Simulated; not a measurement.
**Geometry relaxation, with input and output: In2HgSe4 (part 2 of 2)**

The same run, continued: In2HgSe4 (I-4, 7 atoms in the cell); DFT with PBE, PAW plane waves, no spin polarisation; cutoff 420 eV, 4×4×4 k-mesh, Fermi–Dirac smearing. The structure derives from an entry of the Crystallography Open Database.

Geometry of the input (Å; fractional positions):
```
0.0000  5.7406  0.0000
5.7406  0.0000  0.0000
2.8703  2.8703  -5.8761
Se 0.3670  0.4070  0.7260
Se 0.5930  0.0930  0.2740
Se 0.9070  0.8670  0.7260
Se 0.1330  0.6330  0.2740
Hg 0.0000  0.0000  0.0000
In 0.7500  0.2500  0.5000
In 0.5000  0.5000  0.0000
```

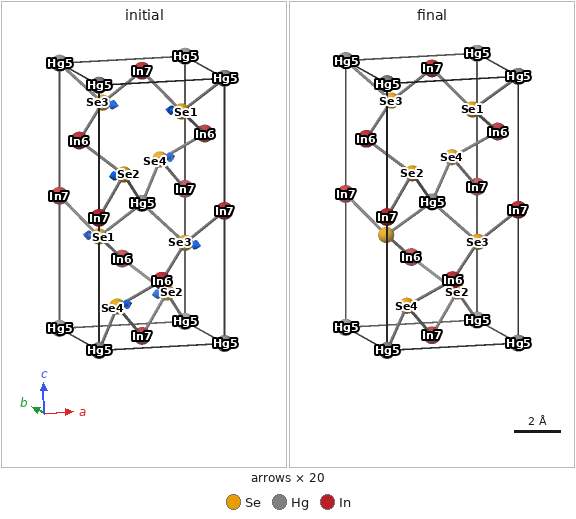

*Before (left) and after (right) the relaxation, at one scale (ball-and-stick view of the cell 2 times as large as that of the calculation, set on its symmetry axes, seen slightly off an axis). The blue arrows give the displacements (without the part carried along by the change of the cell), magnified 20 times.*

After 4 geometry steps the energy has fallen by 46.1 meV per atom. The largest force component goes from 0.61 to 0.0037 eV/Å. The pressure goes from 5.27 to 0.02 GPa. The largest moves relative to the cell, 0.048 Å, are those of Se1, Se2, Se3 and Se4. In and Hg stay in place. The drawn cell changes as follows: a = b 5.741 → 6.007 Å (+4.6 %), c 11.752 → 11.824 Å (+0.6 %); the volume changes by +10.2 %. Distances before and after: Se1–Hg5 2.596 → 2.714 Å, Se1–In6 2.563 → 2.643 Å, Se1–In7 2.596 → 2.640 Å. Among the angles that change: Se1–Hg5–Se3 103.3° → 106.6°, Hg5–Se4–In7 102.9° → 105.0°. The space group stays I-4 (No. 82). A last SCF at the same geometry on a re-selected plane-wave basis shifts the energy by −0.4 meV per atom. (Atoms are counted from 1 in the order of the input.)

```
basis re-selected at this cell: Δ(F+E_penalty+E_count) = -2.870e-3 eV, ΔP = -0.011 GPa vs the last step (what re-selecting the basis moved, of the pressure what is left beyond the Pulay correction that the steps carried, after the strain that the cell walked since its last selection, with what the two solves' SCF thresholds leave and, on support functions, any second-order correction that the steps lacked; it is no measure of the basis error at this ecutwfc). The dense FFT grid was sized anew with the basis: this SCF ran on 45×45×50 points, the steps before it on 40×40×48, so part of this shift can come from that change (see relax.cell in the input reference). This SCF's stress stands 3.70e-2 GPa from its target on what of the cell is left free (relax.cell.stress_tol is 5.00e-2 GPa) and its largest allowed force component is 3.75e-3 eV/Å (relax.f_tol is 1.00e-2 eV/Å): within both
SCF converged after 8 iterations
Free energy (F): -46888.715592 eV
Harris-Foulkes:  -46888.715592 eV  (|F-HF|=3.64e-11)
Internal energy: -46888.712395 eV  (E = F + TS)
E sigma→0 (E₀):  -46888.713993 eV
Entropy (-TS):   -0.003197 eV (-0.457 meV/atom)
Fermi energy:    6.613917 eV
--- Per-component energies (eV) ---
  E_band       = -2276.490220
  E_kinetic    = 1558.768069
  E_local      = -16785.593499  (includes V_loc(G=0)·N_el)
  E_nonlocal   = -1573.428881
  E_hartree    = 7774.361156
  E_xc         = -1064.297676
  E_vxc        = -848.851844  (∫ρ·V_xc dr)
  E_paw        = -25902.213373  (= ΣΔE_a)
  E_vpaw       = -176.104933  (= ΣTr[D̂ρ^β])
  E_aug_tail   = -0.001426  (compensation charges beyond the density's cutoff)
  E_ewald      = -10896.306765
  E_smearing   = -0.003197  (= −TS)
  E_closure    = -0.000000  (closes the sum)
  Σ components = -46888.715592   (vs F -46888.715592, Δ=0.00e0)
--- Forces (eV/Å), atoms counted from 1 ---
  atom   1  Se     0.00249230     0.00118688     0.00375024
  atom   2  Se     0.00118688    -0.00249230    -0.00375024
  atom   3  Se    -0.00249230    -0.00118688     0.00375024
  atom   4  Se    -0.00118688     0.00249230    -0.00375024
  atom   5  Hg     0.00000000    -0.00000000     0.00000000
  atom   6  In     0.00000000    -0.00000000    -0.00000000
  atom   7  In     0.00000000    -0.00000000     0.00000000
  max |Σ_I F_I| component: 9.05e-17 eV/Å
--- Stress (GPa, compression-positive) ---
        0.037018      -0.000000       0.000000
        0.000000       0.037018       0.000000
        0.000000       0.000000      -0.008011
  P = ⅓ Tr σ = 0.0220 GPa (0.220 kbar)
--- Band table (eV; the first three rows and the last of 14) ---
  k-point 0: bands = ["-107.6320", "-56.1069", "-56.0958", "-56.0958", "-40.5862", "-40.5862", "-40.5861", "-40.5861", "-40.5859", "-40.5859", "-40.5859", "-40.5859", "-40.5317", "-40.5317", "-40.5316", "-40.5316", "-40.5170", "-40.5169", "-40.5169", "-40.5169", "-40.5031", "-40.5030", "-40.5030", "-40.5030", "-7.9789", "-7.9596", "-7.9596", "-7.7670", "-7.7509", "-7.7509", "-7.7037", "-7.7025", "-7.6744", "-7.6704", "-6.4571", "-5.3077", "-5.3077", "-5.2734", "0.1680", "0.2801", "0.2952", "0.2952", "0.3720", "1.0272", "1.5032", "2.8234", "3.4276", "3.6697", "3.6697", "4.2775", "4.6325", "4.6325", "6.0735", "6.2011", "6.2011", "6.8317", "8.8510", "9.3768", "10.0209", "11.0508", "11.0508", "11.8167", "11.8335", "11.8335", "13.3944", "13.3944"]
  k-point 1: bands = ["-107.6320", "-56.1069", "-56.0958", "-56.0958", "-40.5862", "-40.5862", "-40.5861", "-40.5861", "-40.5859", "-40.5859", "-40.5859", "-40.5859", "-40.5317", "-40.5317", "-40.5316", "-40.5316", "-40.5170", "-40.5169", "-40.5169", "-40.5169", "-40.5032", "-40.5030", "-40.5030", "-40.5030", "-7.9643", "-7.9643", "-7.9598", "-7.8072", "-7.7433", "-7.7433", "-7.7080", "-7.6958", "-7.6774", "-7.6670", "-6.2968", "-5.4651", "-5.3158", "-5.3158", "0.0888", "0.2714", "0.2714", "0.2780", "0.3575", "1.2362", "1.4462", "2.7324", "3.7792", "3.8485", "3.8485", "4.4512", "4.8189", "4.8189", "5.2886", "5.8891", "5.8891", "7.8540", "8.8101", "9.2381", "9.6377", "9.9331", "9.9331", "11.0708", "12.4520", "12.4520", "12.6591", "14.3539"]
  k-point 2: bands = ["-107.6320", "-56.1069", "-56.0958", "-56.0958", "-40.5862", "-40.5862", "-40.5861", "-40.5861", "-40.5860", "-40.5859", "-40.5859", "-40.5858", "-40.5317", "-40.5317", "-40.5316", "-40.5316", "-40.5170", "-40.5169", "-40.5169", "-40.5169", "-40.5032", "-40.5030", "-40.5030", "-40.5030", "-7.9686", "-7.9686", "-7.9261", "-7.8587", "-7.7360", "-7.7360", "-7.7089", "-7.6976", "-7.6725", "-7.6681", "-5.9526", "-5.8407", "-5.3239", "-5.3239", "0.0583", "0.2405", "0.2486", "0.2486", "0.3444", "1.2275", "1.6691", "2.6141", "4.0686", "4.0686", "4.0888", "4.6282", "4.9189", "5.1309", "5.1309", "5.4432", "5.4432", "8.4818", "8.5427", "9.0094", "9.2266", "9.2266", "9.8686", "10.3458", "12.4193", "13.2124", "13.2124", "13.7482"]
  k-point 13: bands = ["-107.6320", "-56.1069", "-56.0958", "-56.0958", "-40.5862", "-40.5862", "-40.5861", "-40.5861", "-40.5859", "-40.5859", "-40.5859", "-40.5858", "-40.5317", "-40.5317", "-40.5317", "-40.5316", "-40.5170", "-40.5169", "-40.5169", "-40.5168", "-40.5031", "-40.5030", "-40.5030", "-40.5030", "-8.0141", "-7.9485", "-7.8814", "-7.8636", "-7.7738", "-7.7521", "-7.6956", "-7.6914", "-7.6745", "-7.6717", "-5.7684", "-5.6936", "-5.4994", "-5.4033", "0.1495", "0.2603", "0.2613", "0.3587", "0.4156", "1.1564", "1.2847", "1.6248", "3.2217", "4.3061", "4.6351", "4.7311", "4.9230", "5.4895", "5.5022", "5.5741", "5.6794", "8.3227", "8.3913", "8.5686", "10.6882", "11.4237", "11.7637", "11.8087", "11.9200", "12.3499", "12.6081", "12.6767"]
--- Relaxed structure (5 steps of the walk, 5 accepted, 1 SCFs on fresh bases) ---
  F+E_penalty+E_count = -46888.71559177 eV   max|allowed force component| = 3.750e-3 eV/Å   (the final SCF, on the basis selected at the relaxed cell)
  cell:  # Å, volume = 213.3295 Å³
    - [-5.4480342927388954e-15, 6.0070993275954745, 2.555753532436509e-7]
    - [6.0070993275954745, -5.448034292319264e-15, 2.555753532337876e-7]
    - [3.003549915319369, 3.003549915319369, -5.9118195676450895]
  atoms:
    - { symbol: Se, position: [0.3740958709270157, 0.41113516124668936, 0.7257725528952792] }
    - { symbol: Se, position: [0.5888648387533109, 0.09986842382229477, 0.2742274471047206] }
    - { symbol: Se, position: [0.9001315761777053, 0.8630922858580312, 0.7257725528952794] }
    - { symbol: Se, position: [0.13690771414196895, 0.6259041290729846, 0.2742274471047206] }
    - { symbol: Hg, position: [1.463921914238938e-19, 2.758999104291799e-19, -5.535355985019885e-20] }
    - { symbol: In, position: [0.7500000000000002, 0.24999999999999997, 0.49999999999999994] }
    - { symbol: In, position: [0.5000000000000001, 0.5000000000000001, -5.534169170224776e-20] }
```

**Trajectory as extended XYZ (Å, eV, eV/Å), 6 frames, from step=1 to step=6**
```
7
Lattice="0.0000 5.7406 0.0000 5.7406 0.0000 0.0000 2.8703 2.8703 -5.8761" Properties=species:S:1:pos:R:3:forces:R:3 step=1 energy=-46888.38971 pressure_GPa=5.27
Se    4.4203    4.1906   -4.2660    0.6122  -0.1289   0.2228
Se    1.3203    4.1906   -1.6100   -0.1289  -0.6122  -0.2228
Se    7.0609    7.2906   -4.2660   -0.6122   0.1289   0.2228
Se    4.4203    1.5500   -1.6100    0.1289   0.6122  -0.2228
Hg    0.0000    0.0000    0.0000    0.0000   0.0000   0.0000
In    2.8703    5.7406   -2.9380    0.0000   0.0000   0.0000
In    2.8703    2.8703    0.0000    0.0000   0.0000   0.0000
7
Lattice="0.0000 6.0189 0.0000 6.0189 0.0000 0.0000 3.0094 3.0094 -6.0482" Properties=species:S:1:pos:R:3:forces:R:3 step=2 energy=-46888.67050 pressure_GPa=-1.36
Se    4.6884    4.4299   -4.3901   -0.2072   0.0854  -0.0507
Se    1.4205    4.3399   -1.6581    0.0854   0.2072   0.0507
Se    7.3493    7.6078   -4.3901    0.2072  -0.0854  -0.0507
Se    4.5984    1.6790   -1.6581   -0.0854  -0.2072   0.0507
Hg    0.0000    0.0000    0.0000    0.0000   0.0000   0.0000
In    3.0094    6.0189   -3.0241    0.0000   0.0000   0.0000
In    3.0094    3.0094    0.0000    0.0000   0.0000   0.0000
7
Lattice="0.0000 6.0030 0.0000 6.0030 0.0000 0.0000 3.0015 3.0015 -5.9811" Properties=species:S:1:pos:R:3:forces:R:3 step=3 energy=-46888.70888 pressure_GPa=-0.27
Se    4.6453    4.4293   -4.3510   -0.0254   0.0030   0.0127
Se    1.4278    4.3593   -1.6301    0.0030   0.0254  -0.0127
Se    7.3608    7.5768   -4.3510    0.0254  -0.0030   0.0127
Se    4.5753    1.6438   -1.6301   -0.0030  -0.0254  -0.0127
Hg    0.0000    0.0000    0.0000    0.0000   0.0000   0.0000
In    3.0015    6.0030   -2.9905    0.0000   0.0000   0.0000
In    3.0015    3.0015    0.0000    0.0000   0.0000   0.0000
7
Lattice="0.0000 5.9949 0.0000 5.9949 0.0000 0.0000 2.9975 2.9975 -5.9168" Properties=species:S:1:pos:R:3:forces:R:3 step=4 energy=-46888.71238 pressure_GPa=0.08
Se    4.6433    4.4142   -4.2908    0.0059   0.0039  -0.0092
Se    1.4167    4.3491   -1.6260    0.0039  -0.0059   0.0092
Se    7.3466    7.5757   -4.2908   -0.0059  -0.0039  -0.0092
Se    4.5782    1.6458   -1.6260   -0.0039   0.0059   0.0092
Hg    0.0000    0.0000    0.0000    0.0000   0.0000   0.0000
In    2.9975    5.9949   -2.9584    0.0000   0.0000   0.0000
In    2.9975    2.9975    0.0000    0.0000   0.0000   0.0000
7
Lattice="0.0000 6.0071 0.0000 6.0071 0.0000 0.0000 3.0036 3.0036 -5.9118" Properties=species:S:1:pos:R:3:forces:R:3 step=5 energy=-46888.71272 pressure_GPa=0.03
Se    4.6496    4.4271   -4.2906    0.0026   0.0009   0.0038
Se    1.4236    4.3610   -1.6212    0.0009  -0.0026  -0.0038
Se    7.3646    7.5871   -4.2906   -0.0026  -0.0009   0.0038
Se    4.5835    1.6461   -1.6212   -0.0009   0.0026  -0.0038
Hg    0.0000    0.0000    0.0000    0.0000   0.0000   0.0000
In    3.0036    6.0071   -2.9559    0.0000   0.0000   0.0000
In    3.0036    3.0036    0.0000    0.0000   0.0000   0.0000
7
Lattice="0.0000 6.0071 0.0000 6.0071 0.0000 0.0000 3.0036 3.0036 -5.9118" Properties=species:S:1:pos:R:3:forces:R:3 step=6 energy=-46888.71559 pressure_GPa=0.02
Se    4.6496    4.4271   -4.2906    0.0025   0.0012   0.0037
Se    1.4236    4.3610   -1.6212    0.0012  -0.0025  -0.0037
Se    7.3646    7.5871   -4.2906   -0.0025  -0.0012   0.0037
Se    4.5835    1.6461   -1.6212   -0.0012   0.0025  -0.0037
Hg    0.0000    0.0000    0.0000    0.0000   0.0000   0.0000
In    3.0036    6.0071   -2.9559    0.0000   0.0000   0.0000
In    3.0036    3.0036    0.0000    0.0000   0.0000   0.0000
```

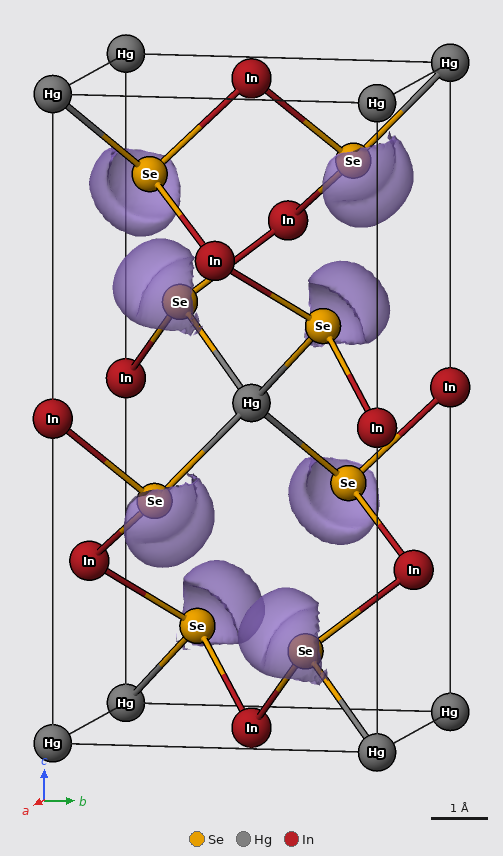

*Isosurface of the electron localisation function at 0.8 (purple), seen slightly off an axis. Core shells and regions of very low density are left out. Sticks mark near contacts. The outline is the cell set on symmetry axes.*

Values along the shortest contacts: In–Se (2.64 Å): the ELF is about 0.50 at the midpoint. Hg–Se (2.71 Å): the ELF peaks at about 0.80 in the valence shell of Se, 0.8 Å from its nucleus, and drops to about 0.20 between the two atoms. In a PAW calculation such maps are meaningful between the atoms, not at the nuclei.

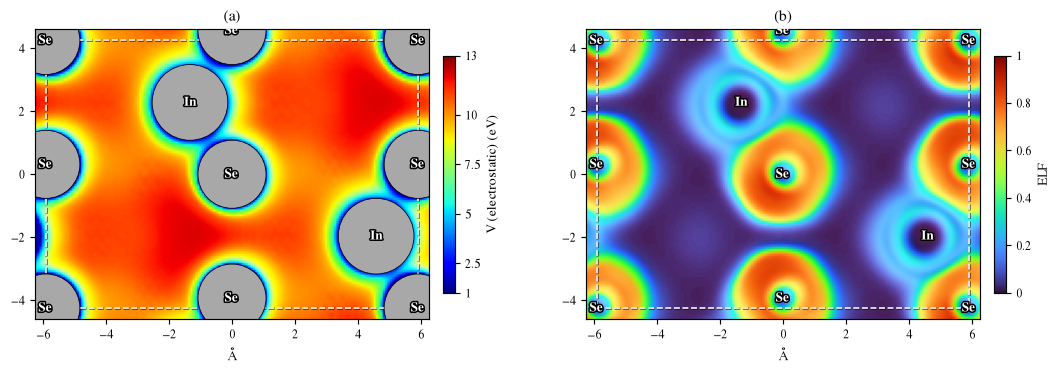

*(a) electrostatic potential energy of an electron; (b) ELF on the (11̄0) plane of the conventional cell. Grey discs, where drawn, cover atomic cores.*

The section cuts through Se and In sites. In–Se (2.64 Å): the ELF is about 0.50 at the midpoint. Outside the cores the potential energy rises away from the atoms and is highest about 2.3 Å from the nearest atoms; outside the discs it spans about 11 eV, and its zero is arbitrary.

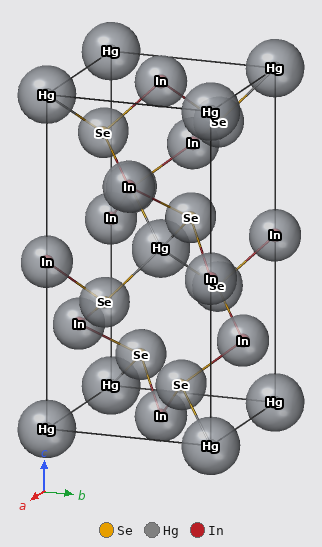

*Isosurface of the valence electron density at 0.8 e/Å³ (grey), seen slightly off an axis. Sticks mark near contacts. The outline is the cell set on symmetry axes.*

At this value the density breaks into separate islands; it holds about 75 % of the electrons treated as valence (semicore included). It is pinched off along the In–Se (2.64 Å) and Hg–Se (2.71 Å) contacts. On the grid the lowest density along these lines, outside the cores, is 0.4 e/Å³ (In–Se, 2.64 Å) and 0.37 e/Å³ (Hg–Se, 2.71 Å).

**Summary**

- outcome: converged
- space group (tolerance 0.01 Å): I-4 (82)
- electrons treated: 110
- free energy: −46888.7156 eV
- Fermi energy: 6.614 eV
- pressure: 0.02 GPa
- final volume: 213.33 Å³
- largest force (length of the vector) at the end: 0.005 eV/Å
- final cell: a = 6.007 Å, b = 6.007 Å, c = 7.280 Å, α = 65.63°, β = 65.63°, γ = 90.00°
- wall time: 1.7 min
- peak memory: 0.61 GiB

Spin–orbit coupling is left out, which matters for Hg.

Hardware used: one thread of Intel Xeon Platinum 8259CL (Skylake/Cascade Lake). The host was shared with other jobs. The program was a development build.
